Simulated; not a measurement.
Run report: Al3Cu2, single-point calculation

- system: Al3Cu2 (slab, 10 atoms in the cell)
- method: DFT PBE, scalar-relativistic, plane waves, PAW, no spin polarisation

The structure derives from a Materials Project entry. It belongs to a series of runs on one base structure; here: functional: pbe. Figures and captions count atoms from 1; the log counts them from 0 in places.

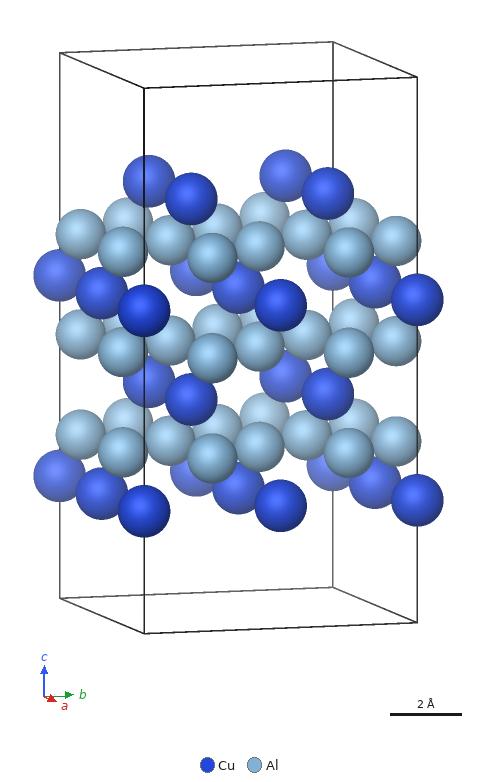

The input geometry (spheres-only view of the 2 × 2 repeat of the cell, with the vacuum cut short, seen slightly off an axis). An atom can appear more than once, as a periodic image.

Key numbers

| quantity | value |
| --- | --- |
| outcome | converged |
| electrons treated | 94 |
| free energy | −29724.2068 eV |
| work function, top face | 3.96 eV |
| work function, bottom face | 3.96 eV |
| Fermi energy | 1.542 eV |
| gap on the k-point mesh | none (metallic) |
| work function (upper face) | 3.96 eV |
| largest force (length of the vector) | 0.371 eV/Å |
| hardware | 2 threads of Intel Xeon (Sapphire Rapids), 64 GiB of memory available, shared host |
| wall time | 18 s (CPU time 35 s) |
| peak memory | 0.75 GiB |

Notes

The program warns: the exchange-correlation potential is rough where the density is thin.

Input file
```yaml
crystal:
  lattice:
    - [4.0547150342, 0.0, 0.0]
    - [0.0, 4.0547150342, 0.0]
    - [0.0, 0.0, 23.6009625446]
  atoms:
    - { symbol: Cu, position: [0.0, 0.0, 0.3177836491] }
    - { symbol: Al, position: [0.0, 0.5, 0.3785224327] }
    - { symbol: Al, position: [0.5, 0.0, 0.3785224327] }
    - { symbol: Cu, position: [0.5, 0.5, 0.4392612164] }
    - { symbol: Al, position: [0.5, 0.0, 0.5] }
    - { symbol: Al, position: [0.0, 0.5, 0.5] }
    - { symbol: Cu, position: [0.0, 0.0, 0.5607387836] }
    - { symbol: Al, position: [0.0, 0.5, 0.6214775673] }
    - { symbol: Al, position: [0.5, 0.0, 0.6214775673] }
    - { symbol: Cu, position: [0.5, 0.5, 0.6822163509] }
basis:
  ecutwfc: 420
kpoints:
  mp_grid: { grid: [9, 9, 1] }
hamiltonian:
  xc: pbe
scf:
  occupations: { method: gaussian, width: 0.1 }
output:
  forces: true
  stress: true
  eigenvalues: true
  write_density: true
  write_potential: true
  elf: true
  volumetric_format: npy
efield:
  axis: 3
  dipole_correction: true
  ramp_width: 0.04
```

Command:
```bash
dft run input.yaml --threads 2 --pin off --max-ram 5120MiB --backend cpu --events-out ev --progress --plain --runs-dir out
```

Output
```
Engine: dft, x86_64-unknown-linux-gnu
Pseudopotentials: kind: paw
Pseudopotential: Cu, paw, valence charge 19, recommended cutoff 420 eV (normal), Cu.paw
Pseudopotential: Al, paw, valence charge 3, recommended cutoff 420 eV (normal), Al.paw
Functional definition: PBE
  parameter kappa = 0.804
  parameter beta = 0.06672455060314922
  exchange = pbe_x(kappa = kappa, mu = beta*pi^2/3)
  correlation = pbe_c(beta = beta)
Crystal: 10 atoms, lattice volume = 388.017 Å³
Basis set: ecut = 420 eV, 7599 PW (Γ), exchange–correlation on 60×60×320 points (8 copies of the dense FFT grid, shifted against one another)
Bands: 57, of which v1, the nominal top of the filled ones, is band 47 counted from 1 (46 counted from 0)
Symmetry: 8 space group operations
k-points: 15 of 81
Non-local potential: Cu, projectors of the file, l = 0: 3, l = 1: 2, l = 2: 3, l = 3: 1
Non-local potential: Al, projectors of the file, l = 0: 2, l = 1: 2, l = 2: 1
PAW form: soft (Blöchl's): semilocal exchange-correlation on the pseudo side does not see the compensation charge
PAW one-centre angular grid: Cu, 590 points (default); XC on 64 Gauss nodes
PAW one-centre angular grid: Al, 110 points (default); XC on 64 Gauss nodes
Initial density: superposition of atomic densities (neutral atoms: chi_scale 0, normalization atom), corrected by the library's trained network
Initial wavefunctions: pseudopotential atomic-orbital guess
Functional: x = pbe(κ = 0.804, μ = 0.2195149727645171), c = pbe(β = 0.06672455060314922)
SCF iter   1: F=—  HF=-29724.199967 eV  |F-HF|=—  |Δ(HF+E_count)|=         —  Δρ=2.35e-3  dr2=3.36e-2  ethr=1.77e-3  p=0.000 e·Å  D=2.48e-13 V/Å  ΔV_dip=-0.00 eV  dr2_dipole=2.11e-8  V_vac-E_F(+/−)=4.18/4.18 eV  ⟨swp⟩=10.3  Hψ=3976  notcnv=0
efield: sawtooth ramp at fractional position 0.9800 (placed from the atoms, in the widest stretch of the axis that holds none; the zero of the levels goes with the place), width 0.0400; the density the first Hamiltonian is built on has a dipole p = 0.000 e·Å; the dipole correction subtracts the counter field D = 2.48e-13 V/Å, which shifts the + side's vacuum level by -0.00 eV against the − side's; the planar-averaged density in the ramp window peaks in size at 1.8e-5 e/Å³
preconditioner: auto → LDOS  [metal: Δε(μ)=0.029 eV  Ē_g=6.239 eV  σ=0.100 eV  W_gap=0.16  n_scr=60 (ndim 8)  ℏωp=14.8 eV  f_vac=0.528  D(μ)=6.95/eV (n_scr^D=40)  β→1.0]
SCF iter   2: F=—  HF=-29724.223784 eV  |F-HF|=—  |Δ(HF+E_count)|=   2.38e-2  Δρ=6.21e-3  dr2=8.85e-2  ethr=3.57e-5  p=0.000 e·Å  D=3.89e-6 V/Å  ΔV_dip=-0.00 eV  dr2_dipole=7.06e-7  V_vac-E_F(+/−)=4.02/4.02 eV  ⟨swp⟩=2.2  Hψ=1821  notcnv=0  defer=40
SCF iter   3: F=—  HF=-29724.210185 eV  |F-HF|=—  |Δ(HF+E_count)|=   1.36e-2  Δρ=2.75e-3  dr2=2.09e-2  ethr=3.57e-5  p=0.000 e·Å  D=6.50e-6 V/Å  ΔV_dip=-0.00 eV  dr2_dipole=3.15e-7  V_vac-E_F(+/−)=4.01/4.01 eV  ⟨swp⟩=2.0  Hψ=1618  notcnv=0  defer=40
SCF iter   4: F=—  HF=-29724.206936 eV  |F-HF|=—  |Δ(HF+E_count)|=   3.25e-3  Δρ=7.33e-4  dr2=1.86e-3  ethr=2.23e-5  p=0.000 e·Å  D=6.75e-7 V/Å  ΔV_dip=-0.00 eV  dr2_dipole=1.29e-9  V_vac-E_F(+/−)=3.99/3.99 eV  ⟨swp⟩=2.1  Hψ=1154  notcnv=0  defer=20
SCF iter   5: F=—  HF=-29724.206882 eV  |F-HF|=—  |Δ(HF+E_count)|=   5.41e-5  Δρ=6.21e-4  dr2=1.10e-3  ethr=1.98e-6  p=0.000 e·Å  D=1.13e-5 V/Å  ΔV_dip=-0.00 eV  dr2_dipole=5.73e-8  V_vac-E_F(+/−)=3.97/3.97 eV  ⟨swp⟩=2.1  Hψ=1293  notcnv=0  defer=20
SCF iter   6: F=—  HF=-29724.206691 eV  |F-HF|=—  |Δ(HF+E_count)|=   1.91e-4  Δρ=1.08e-4  dr2=5.44e-5  ethr=1.17e-6  p=0.000 e·Å  D=1.07e-7 V/Å  ΔV_dip=-0.00 eV  dr2_dipole=6.20e-9  V_vac-E_F(+/−)=3.97/3.97 eV  ⟨swp⟩=2.0  Hψ=1014  notcnv=0  defer=20
SCF iter   7: F=—  HF=-29724.206817 eV  |F-HF|=—  |Δ(HF+E_count)|=   1.26e-4  Δρ=5.58e-5  dr2=1.02e-5  ethr=5.78e-8  p=-0.000 e·Å  D=-4.32e-7 V/Å  ΔV_dip=0.00 eV  dr2_dipole=2.41e-8  V_vac-E_F(+/−)=3.97/3.97 eV  ⟨swp⟩=2.1  Hψ=1378  notcnv=0  defer=20
SCF iter   8: F=—  HF=-29724.206817 eV  |F-HF|=—  |Δ(HF+E_count)|=   7.21e-7  Δρ=4.61e-5  dr2=5.58e-6  ethr=1.09e-8  p=-0.000 e·Å  D=-2.64e-6 V/Å  ΔV_dip=0.00 eV  dr2_dipole=2.80e-8  V_vac-E_F(+/−)=3.96/3.96 eV  ⟨swp⟩=2.5  Hψ=1397  notcnv=0  defer=20
SCF iter   9: F=—  HF=-29724.206816 eV  |F-HF|=—  |Δ(HF+E_count)|=   9.47e-7  Δρ=8.75e-6  dr2=2.82e-7  ethr=5.93e-9  p=-0.000 e·Å  D=-1.64e-6 V/Å  ΔV_dip=0.00 eV  dr2_dipole=1.37e-10  V_vac-E_F(+/−)=3.96/3.96 eV  ⟨swp⟩=2.3  Hψ=1306  notcnv=0  defer=20
SCF iter  10: F=-29724.206817 eV  HF=-29724.206817 eV  |F-HF|=1.46e-7  |Δ(HF+E_count)|=   3.40e-7  Δρ=3.00e-6  dr2=4.66e-8  ethr=1.06e-10  p=-0.000 e·Å  D=-1.21e-6 V/Å  ΔV_dip=0.00 eV  dr2_dipole=2.78e-10  V_vac-E_F(+/−)=3.96/3.96 eV  ⟨swp⟩=19.5  Hψ=6839  notcnv=0
SCF 1 converged in 10 iterations: F = -29724.206817 eV  dr2 = 4.66e-8
  greatest PAW one-centre occupation: 1.000 electrons in one spin orbital (limit 2), on the Cu atom at site 9 (counted from 0), in its partial waves of l = 0
```

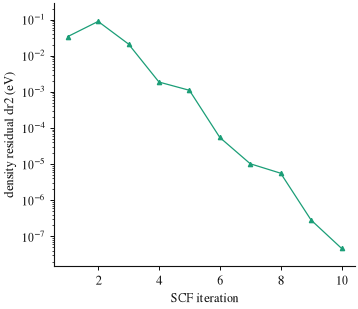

Convergence of the self-consistent field: density residual dr2 against the SCF iteration. The residual comes down, with one marked jump up, by a factor of about 2.5, at step 2.

```
WARN: The output density's exchange-correlation potential varies sharply where the density is thin. Do not read a vacuum level from v_tot or v_xc, or from such a field of the output density. On a cell that repeats whose density bears no net charge and no dipole along the vacuum's axis use v_es (v_loc + v_h of the components); under efield.dipole_correction with no amplitude use v_es + v_field, which holds any external_charges[].barrier, or the levels of the report's work_function block, which leave it out; under a non-zero efield.amplitude the vacuum is tilted and has no level; on a cell that repeats and bears such a dipole with no correction it is tilted too, and efield.dipole_correction with no amplitude gives each side of its ramp a level where efield: is served; in a cell that repeats whose density bears a net charge (total_charge, or a fill off its count) it is curved and has none; of a slab under crystal.periodic whose density bears no net charge use v_es, which has a level on each side, short of where the two are joined; of another it falls or rises all the way out and has none; of a slab beside external_charges read slab_vacuum_level instead, which it has where they leave it neutral. The grid or the basis barely resolves most such structure, and the values can differ between equally converged runs; as a rule a tighter scf.convergence.dr2_threshold does not remove it. Where the density itself ripples (under the LDA too) a higher basis.ecutwfc lessens it. The files hold the spikes' plane waves up to the density's cutoff. Files: v_tot_of_output_density and the like, and their columns of v_z.tsv (output.write_potential); v_xc_of_output_density and the like, and their columns of v_comp_z.tsv (output.write_potential_components). Measured: with its Gaussian average of σ = 0.25 Å subtracted twice, the exchange-correlation potential is over 0.1 eV at 30 of the grid points where the equally averaged density (valence and model cores) is under 1e-3 e/Å³, and 0.296 eV at the most among them, at an averaged density of 4.9e-8 e/Å³. The input density's (outcome.potential() and, of a run that writes arrays, v_tot and v_xc) is over 0.1 eV, so measured, at 587 points of its own thin density, 0.211 eV at the most. See output.write_potential in the manual, Limitations
SCF converged after 10 iterations
Free energy (F): -29724.206817 eV
Harris-Foulkes:  -29724.206817 eV  (|F-HF|=1.46e-7)
Internal energy: -29724.170119 eV  (E = F + TS)
E sigma→0 (E₀):  -29724.188468 eV
Entropy (-TS):   -0.036698 eV (-3.670 meV/atom)
Fermi energy:    1.541505 eV
Dipole field:    D = 0.000015 V/Å  (p = 0.000032 e·Å, saw-weighted, corrected)
Work function:   Φ+ = 3.9633 eV   Φ− = 3.9636 eV
Levels:          The Fermi level and band energies are counted from a zero that moves with the ramp; work functions are not
--- Per-component energies (eV) ---
  E_band       = -2683.623124
  E_kinetic    = 1334.954603
  E_local      = -81227.314505  (includes V_loc(G=0)·N_el)
  E_nonlocal   = 1609.966147
  E_hartree    = 39023.119326
  E_xc         = -594.166420
  E_vxc        = -632.458502  (∫ρ·V_xc dr)
  E_paw        = -9447.535778  (= ΣΔE_a)
  E_vpaw       = -1814.944140  (= ΣTr[D̂ρ^β])
  E_aug_tail   = 0.001048  (compensation charges beyond the density's cutoff)
  E_efield     = 0.000000  (sawtooth field / dipole correction)
  E_vefield    = 0.000000  (∫n·V_field dr)
  E_ewald      = 19576.805460
  E_smearing   = -0.036698  (= −TS)
  E_closure    = -0.000000  (closes the sum)
  Σ components = -29724.206817   (vs F -29724.206817, Δ=0.00e0)
--- Forces (eV/Å), atoms counted from 1 ---
  atom   1  Cu    -0.00000000     0.00000000     0.37104663
  atom   2  Al     0.00000000     0.00000000    -0.34401009
  atom   3  Al    -0.00000000     0.00000000    -0.34401009
  atom   4  Cu     0.00000000     0.00000000     0.04044761
  atom   5  Al    -0.00000000     0.00000000    -0.00000054
  atom   6  Al     0.00000000     0.00000000    -0.00000054
  atom   7  Cu     0.00000000     0.00000000    -0.04045007
  atom   8  Al     0.00000000     0.00000000     0.34401063
  atom   9  Al    -0.00000000     0.00000000     0.34401063
  atom  10  Cu     0.00000000     0.00000000    -0.37106384
  max |Σ_I F_I| component: 1.97e-5 eV/Å
--- Stress (GPa, compression-positive) ---
        0.556597       0.000000       0.000000
        0.000000       0.556597       0.000000
        0.000000       0.000000       0.263318
  P = ⅓ Tr σ = 0.4588 GPa (4.588 kbar)
--- Band table (eV; the first three rows and the last of 15) ---
  k-point 0: bands = ["-112.2625", "-112.2625", "-111.1440", "-111.1440", "-69.6152", "-69.6152", "-69.6151", "-69.6151", "-69.5925", "-69.5924", "-68.5448", "-68.5448", "-68.5150", "-68.5150", "-68.5149", "-68.5149", "-8.3441", "-7.2776", "-5.6785", "-3.5292", "-3.4243", "-3.1302", "-2.8714", "-2.8714", "-2.6362", "-2.6362", "-2.5290", "-2.3537", "-2.2711", "-2.0784", "-1.7614", "-1.7593", "-1.6538", "-1.6538", "-1.5903", "-1.5903", "-1.5889", "-1.3826", "-1.2203", "-1.2202", "-0.4876", "0.1677", "0.1677", "1.4598", "1.4598", "1.6016", "2.2350", "3.0454", "3.1897", "3.2351", "3.2351", "3.4644", "4.0860", "4.5356", "4.7719", "5.3732", "5.3732"]
  k-point 1: bands = ["-112.2625", "-112.2625", "-111.1440", "-111.1440", "-69.6152", "-69.6152", "-69.6151", "-69.6151", "-69.5925", "-69.5924", "-68.5448", "-68.5448", "-68.5150", "-68.5150", "-68.5149", "-68.5149", "-8.2339", "-7.1714", "-5.5843", "-3.4981", "-3.4273", "-3.1493", "-2.9043", "-2.8589", "-2.6767", "-2.6416", "-2.4823", "-2.3624", "-2.3024", "-2.1625", "-1.8122", "-1.8028", "-1.6428", "-1.6312", "-1.5967", "-1.5847", "-1.5565", "-1.3915", "-1.2333", "-1.2320", "-0.5038", "-0.4522", "0.2802", "0.6836", "1.5495", "1.5732", "2.2500", "2.7123", "3.1686", "3.3129", "3.7598", "4.0827", "4.2825", "4.3874", "5.0221", "5.3459", "5.4452"]
  k-point 2: bands = ["-112.2625", "-112.2625", "-111.1440", "-111.1440", "-69.6152", "-69.6152", "-69.6152", "-69.6151", "-69.5925", "-69.5924", "-68.5448", "-68.5448", "-68.5150", "-68.5150", "-68.5150", "-68.5149", "-7.9058", "-6.8569", "-5.3107", "-3.8265", "-3.2827", "-3.2252", "-2.9840", "-2.8258", "-2.7351", "-2.6578", "-2.4971", "-2.4057", "-2.3842", "-2.3673", "-2.0201", "-1.8130", "-1.6432", "-1.5860", "-1.5820", "-1.5695", "-1.4668", "-1.4151", "-1.2659", "-1.2617", "-1.0284", "-0.8025", "0.2068", "0.6078", "0.6218", "1.8058", "2.1782", "2.5518", "3.0959", "3.5335", "3.5345", "4.2818", "4.4013", "4.9716", "5.7085", "5.7888", "5.8934"]
  k-point 14: bands = ["-112.2625", "-112.2625", "-111.1440", "-111.1440", "-69.6153", "-69.6153", "-69.6152", "-69.6152", "-69.5924", "-69.5924", "-68.5448", "-68.5448", "-68.5150", "-68.5150", "-68.5150", "-68.5150", "-4.9804", "-4.3043", "-4.2098", "-3.8793", "-3.7028", "-3.6243", "-3.4741", "-3.3708", "-3.0738", "-2.8881", "-2.4756", "-2.4368", "-2.2923", "-2.1760", "-2.1413", "-2.0820", "-1.9677", "-1.9285", "-1.7119", "-1.5647", "-1.5340", "-1.3892", "-1.2907", "-1.2906", "-1.1832", "-1.1270", "-1.1150", "-1.0199", "-0.5812", "-0.2999", "0.2545", "0.6169", "0.8158", "1.0252", "2.9189", "3.2779", "4.0233", "4.2607", "4.9178", "5.2092", "6.1394"]
```

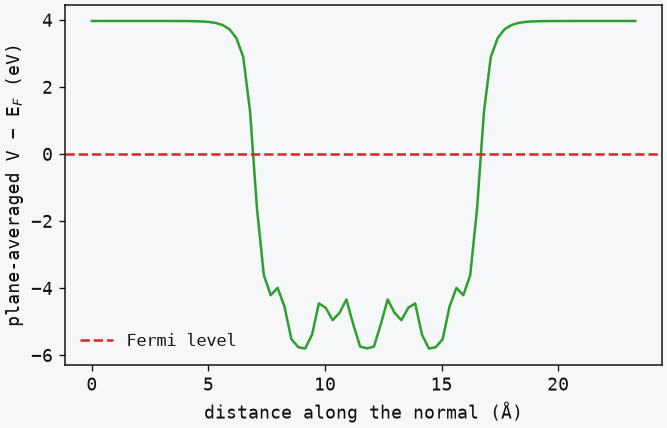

Plane average of the electrostatic potential energy of an electron across the cell, from the Fermi level. The vacuum level lies 3.96 eV above the Fermi level.

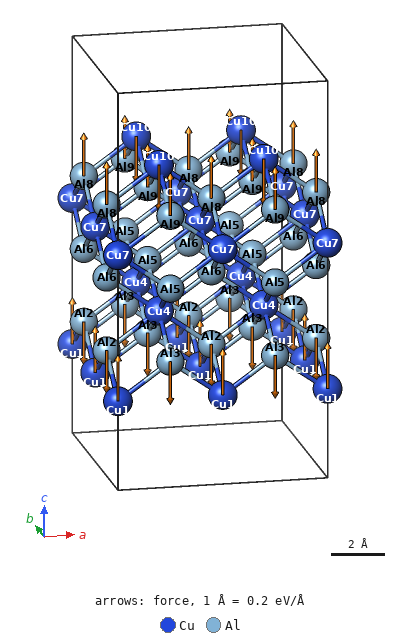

Forces on the atoms as orange arrows (ball-and-stick view of the 2 × 2 repeat of the cell, with the vacuum cut short, seen slightly off an axis; atoms are numbered from 1 in the order of the input). The largest act on Cu1, Cu10 (0.37 eV/Å); Al2, Al3, Al8, Al9 (0.34 eV/Å). The geometry is not a stationary point of this energy.

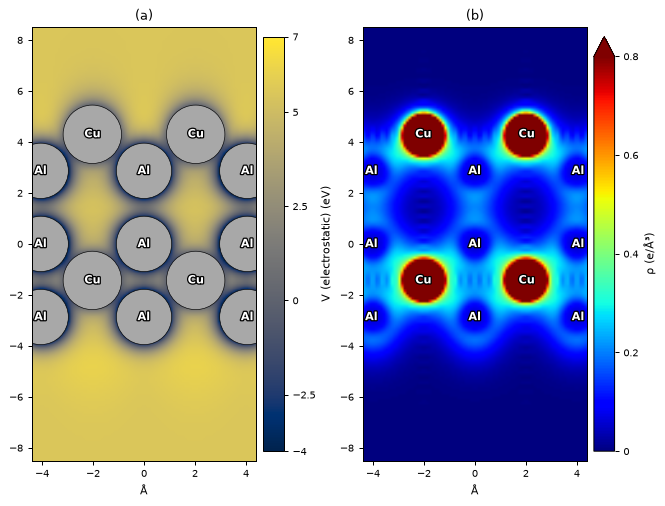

(a) electrostatic potential (local pseudopotential plus Hartree) felt by an electron; (b) valence electron density on the (010) plane of the calculation cell, a cut from vacuum to vacuum. Grey discs, where drawn, cover atomic cores. Al–Cu (2.48 Å): ρ is about 0.32 e/Å³ halfway. The density dies away to nearly zero in the vacuum. The fields are those of the smooth PAW valence density.

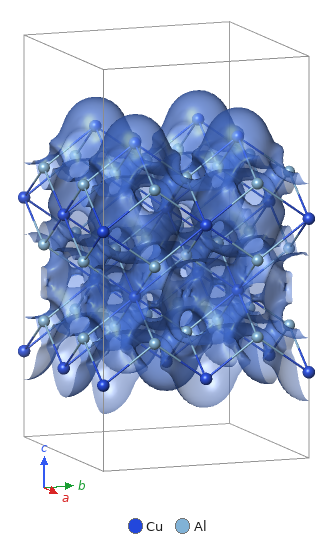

Isosurface of the valence charge density (pseudo) at 0.2 e/Å³ (blue), seen slightly off an axis. Sticks mark near contacts. At this value the density is joined into sheets; it holds about 85 % of the electrons treated as valence (semicore included). On the grid the lowest density along these lines, outside the cores, is 0.27 e/Å³ (Al–Cu, 2.48 Å).
